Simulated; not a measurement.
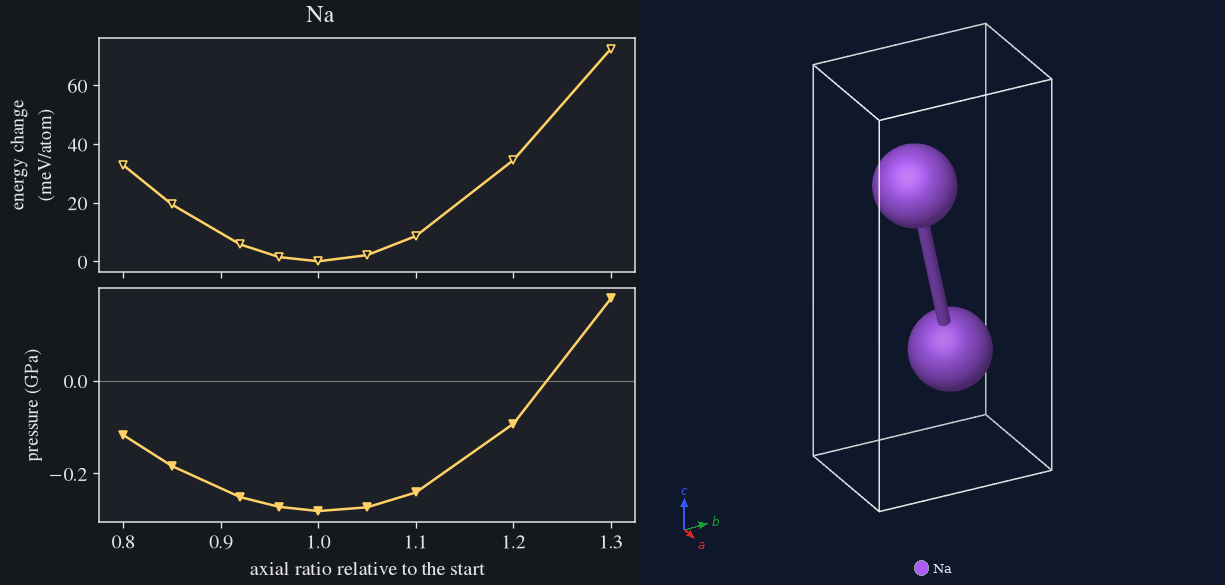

The figure shows the energy change and pressure against relative axial ratio for Na, space group P6_3/mmc (No. 194). The cell is drawn beside the plot.

Structure:
```xyz
2
Lattice="3.7670 0.0000 0.0000 -1.8835 3.2623 0.0000 0.0000 0.0000 6.1540" Properties=species:S:1:pos:R:3 pbc="T T T"
Na    0.0000    2.1749    1.5385
Na    1.8835    1.0874    4.6155
```

Method: deformation of a crystal at fixed volume, lengths along the axis scaled against those across it, fractional coordinates fixed, by plane-wave density functional theory with PAW datasets, free energies less that of the undisturbed cell, pressure positive in compression; scalar-relativistic. Level: PBEsol, no spin polarisation.

- wave cutoff: 420 eV
- k mesh: 18×18×10
- occupations: Gaussian
- smearing width: 0.15 eV
- k shift: (0, 0, 0) (mesh steps)
- start: as given
- path: axial
- axis direction: (0, 0, 1) (Cartesian unit vector)

Where does the curve of the energy change have its lowest point?

Answer. The lowest computed point is at relative axial ratio 1.00 (0.00 meV/atom), and no other minimum shows.

What does the pressure do across the range?

Answer. It goes from −0.117 GPa at relative axial ratio 0.80 to 0.177 GPa at 1.30, not monotonically, with a low of −0.281 GPa at 1.00, and changes sign near 1.23.

Note: reference crystal is not relaxed; the atomic fractions, and in a volume scan the shape, are frozen while scaling, which makes layered, chain and framework solids too stiff.

Cost: 9 of the runs behind this (PBEsol single point; inputs of 2 atoms) took 8.4 to 12 s of wall time each (median 9.5 s), on one thread of Arm Neoverse V1. Launch command: `dft run input.yaml --threads 1 --pin off --max-ram 2560MiB --backend cpu --events-out ev --progress --plain --runs-dir out`. The hosts were shared, so the times are rough. The program was a development build.
